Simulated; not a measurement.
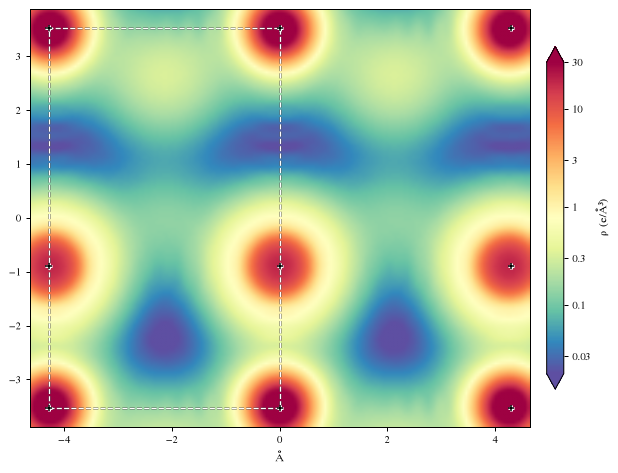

The valence pseudo-density on a plane through atoms (crosses mark nuclei in the plane).

Level of theory: DFT PBE, scalar-relativistic, plane waves, PAW.

Candidates:
A. Cu3Pd, a = 3.72 Å, b = 3.72 Å, c = 3.72 Å, α = 90.00°, β = 90.00°, γ = 90.00°. Space group Pm-3m; computed without spin polarisation.
B. Cu3Pt, a = 3.73 Å, b = 3.73 Å, c = 3.73 Å, α = 90.00°, β = 90.00°, γ = 90.00°. Space group Pm-3m; computed without spin polarisation.
C. CuI, a = 4.29 Å, b = 4.29 Å, c = 7.05 Å, α = 90.00°, β = 90.00°, γ = 120.00°. Space group P6₃mc; computed without spin polarisation.

Q: Which candidate gave the map?

A: Candidate C: CuI on the (100) plane of the conventional cell, which holds Cu and I. Cu–I (2.63 Å): the density is about 0.44 e/Å³ at the midpoint, with its minimum of 0.32 e/Å³ about 1.2 Å from Cu.

Time and hardware: 3 timed runs behind this (inputs of 4 atoms) needed 6.7 to 45 s of wall time each, on 1 to 8 threads of Intel Xeon Platinum 8488C (Sapphire Rapids), where recorded. Some hosts were shared, so the times are rough. The program was a development build.
